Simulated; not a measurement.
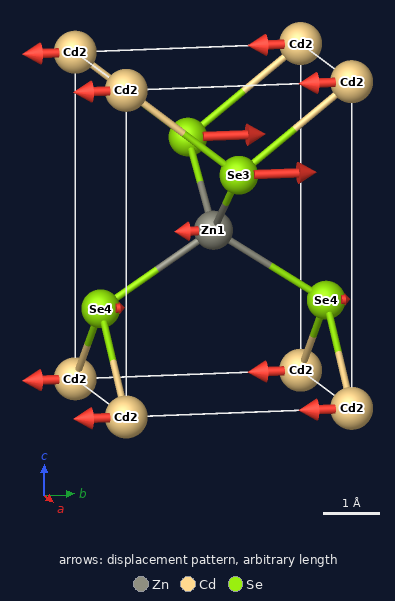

Phonons of crystalline ZnCdSe2, space group P-4m2 (No. 115), at the zone centre. The optical levels lie at 53 (×2), 155, 166 (×2), 173, 183, 185 (×2) cm⁻¹. One mode is drawn. The red arrows give the relative displacements of the atoms. A ball-and-stick model of the cell of the calculation, seen slightly off an axis.

Level of theory: DFT PBE, scalar-relativistic, plane waves, PAW. Settings: plane-wave cutoff 420 eV; k-point mesh 8 × 8 × 6; occupations fixed; no spin polarisation.

Frequencies are those without the non-analytic (LO–TO) term.

Which of these frequencies is the drawn mode's?

The level at 166 cm⁻¹. This is the E mode (doubly degenerate; one member of the set is drawn), optical level 3 of 6, counted from below, infrared- and Raman-active by symmetry. All motion is along b; it stretches the Cd–Se bonds (2.67 Å); the kinetic energy is shared as Se 63 %, Cd 30 %, Zn 7 %. Its infrared intensity is 7.5 (D/Å)²/amu for the set.

The PBE phonon run behind this took 32 min on one thread of Intel Xeon at 2.7 GHz, with a peak memory of 1.9 GiB. The command was `dft run input.yaml --threads 1 --pin off --max-ram 2560MiB --backend cpu --events-out ev --progress --plain --runs-dir out`. The host was shared with other jobs. The program was a development build.
